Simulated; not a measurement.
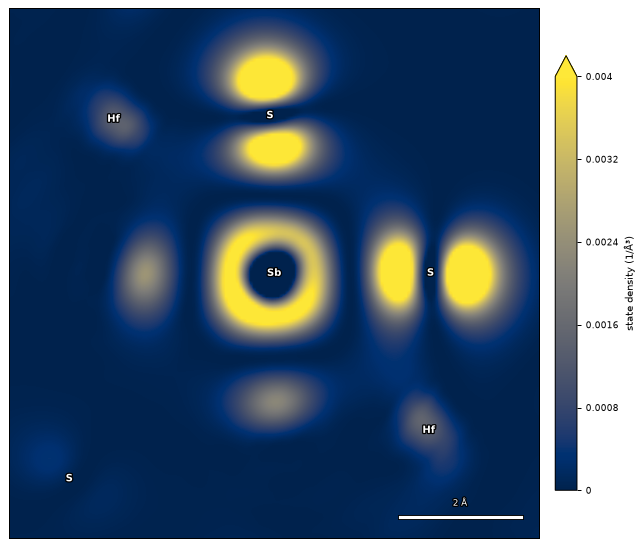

Figure. Sb on a hafnium site in HfS3 (64-site supercell, relaxed). Density of the Kohn–Sham states between +0.10 and +0.16 eV from the Fermi level (set midway between the highest filled and lowest empty level), scaled to one electron: a map on a plane through the defect site (centre) and two of its neighbours; periodic copies of the defect may show near the edges.

Host space group P2_1/m; k mesh 1×1×1 (Γ alone, too coarse to place levels well against the band edges), Gaussian smearing of 0.05 eV; spin-polarised. The host cell comes from a database of computed structures, not from a measurement. The defect started at one place with small seeded moments; other sites and spin states weren't tried.

These are results of DFT PBE, scalar-relativistic, plane waves, PAW, not measurements.

In a PAW calculation such maps are meaningful between the atoms, not at the nuclei.

**Describe this state.**

The state is partly localised: about 50 % of it stands above the even share that like atoms far from the site hold, and about 70 % lies on the nine atoms within 3.2 Å of the site, out of 64. The largest shares are on two S atoms 2.8 Å from the site (35 % together), two S atoms 3.1 Å from the site (25 % together) and one S atom 5.9 Å from the site (under 10 %).
- Shares are sums over atomic cells sized by the Bader volumes.
- Projected on a minimal set of atomic orbitals, a measure other than the cells, its character is S 3p (90 %).
- The window holds 1 spin-orbital, empty, all of one spin.
- The perfect supercell's gap on this k mesh is 1.2 eV (semilocal functionals narrow gaps, and a coarse mesh can miss the band edges).

Time and hardware: 4 timed runs behind this (inputs of 64 atoms) needed 15 s to 4 min of wall time each, on 8 threads of Arm Neoverse N1. Launch command: `dft run input.yaml --threads 8 --pin off --max-ram 16384MiB --backend cpu --events-out ev --progress --plain --runs-dir out`. The machines were shared, and the program was a development build.
